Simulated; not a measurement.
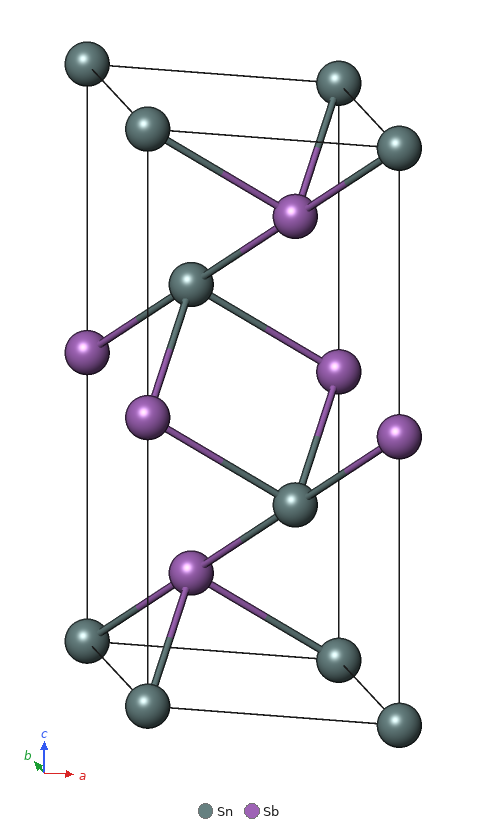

Figure: ball-and-stick view slightly off an axis. Thin lines show the conventional unit cell, with boundary atoms drawn in all their periodic places.

What ratio of elements does the structure have?

Answer. SnSb. The cell holds 3 Sn, 3 Sb, counting shared atoms by their share.

What lattice type does the structure have?

Answer. Rhombohedral (trigonal R) lattice; the crystal system is trigonal.

State the space group and its number.

Answer. R-3m (No. 166), with Sn on 3a and Sb on 3b.

In how many dimensions do the bonds extend?

Answer. The bonds build a three-dimensional framework.

The structure comes from a structure as deposited in the Crystallography Open Database. The cell was then strained or its atoms displaced on purpose. A calculation with the program used it as input.

Time and hardware: the PBEsol single point behind this (2 atoms in its input) took 26 s on one thread (processor not recorded). The program was a development build.
